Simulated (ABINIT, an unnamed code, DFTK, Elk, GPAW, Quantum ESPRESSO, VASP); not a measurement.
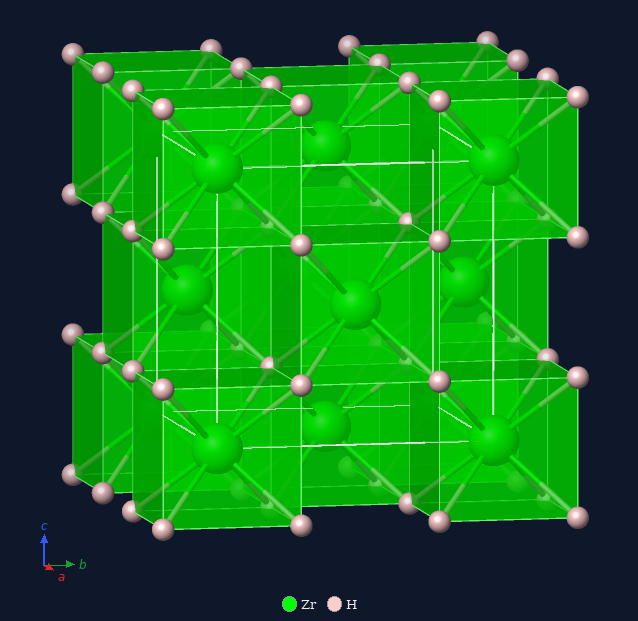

ZrH₂, fluorite (CaF₂ type), space group Fm-3m (No. 225), a = 4.818 Å, b = 4.818 Å, c = 4.818 Å, α = 90.00°, β = 90.00°, γ = 90.00° (9.32 Å³/atom). Drawn in the polyhedral manner and seen slightly off an axis. The wireframe shows the conventional unit cell. Some neighbours outside the box are added. The cell is a structure listed in the Materials Project.

The cell was scaled uniformly, at fixed shape and fractional positions, in seven programs or potential sets. Alike in all runs: functional PBE; k mesh 10 × 10 × 10 on the run's cell of 3 atoms; occupations fermi-dirac, width 0.05 eV; no spin polarisation; no spin-orbit coupling.

Energies from Elk (all-electron):

| volume (Å³/atom) | E − E(lowest point) (meV/atom) |
| --- | --- |
| 8.763 | 12.23 |
| 8.950 | 4.57 |
| 9.136 | 0.61 |
| 9.323 | 0.00 |
| 9.509 | 2.42 |
| 9.696 | 7.58 |
| 9.882 | 15.22 |

Q: What equilibrium volume and bulk modulus do these points give?

A: V0 = 9.26 Å³/atom (a0 = 4.808 Å), B0 = 133 GPa and B0′ = 4.0. V0 lies 0.6 % below the volume of the cell as given.

The same fit in all programs:

| program | V0 (Å³/atom) | a0 (Å) | B0 (GPa) | B0′ |
| --- | --- | --- | --- | --- |
| Elk (all-electron) | 9.26 | 4.808 | 133 | 4.0 |
| DFTK (PseudoDojo 0.4.1 standard) | ? | ? | ? | ? |
| ABINIT (JTH PAW PBE v2.0) | 9.26 | 4.808 | 133 | 4.0 |
| unnamed-code LAPW (all-electron) | 9.26 | 4.808 | 133 | 4.0 |
| VASP (PBE potentials, release 64 Zr_sv, H) | 9.28 | 4.811 | 133 | 4.0 |
| Quantum ESPRESSO (SSSP 1.3 efficiency) | 9.26 | 4.807 | 133 | 4.0 |
| GPAW (PAW data 1.2.1) | 9.23 | 4.802 | 134 | 4.0 |

Q: What does DFTK (PseudoDojo 0.4.1 standard) give?

A: V0 = 9.27 Å³/atom, a0 = 4.809 Å, B0 = 133 GPa and B0′ = 4.0. The other rows span 9.23 to 9.28 Å³/atom and 133 to 134 GPa.

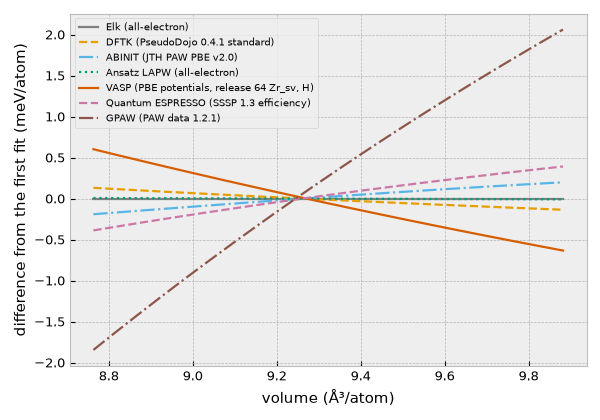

Each fitted curve, counted from its own minimum, less that of Elk (all-electron). With one functional throughout, the spread comes from potentials, basis sets and numerical settings; B0′ is uncertain by a few tenths over so narrow a range.

The runs:

- Elk: started by `OMP_NUM_THREADS=4 elk`.
- DFTK: started by `julia --threads=1 run.jl`.
- ABINIT: started by `abinit run.abi > log 2>&1`.
- unnamed code: 46 s of wall time on 2 threads of an Intel Xeon Platinum 8259CL (Skylake/Cascade Lake).
- VASP: started by `mpirun -np 1 vasp_std > vasp.out`.
- Quantum ESPRESSO: started by `OMP_NUM_THREADS=1 pw.x -in pw.in > pw.out`.
- GPAW: started by `OMP_NUM_THREADS=1 python run.py`.

Each time is that of a single run on a shared host, so it is rough. Each covers the whole scan over volumes. The unnamed code was a development build. The version of Quantum ESPRESSO was 7.5.
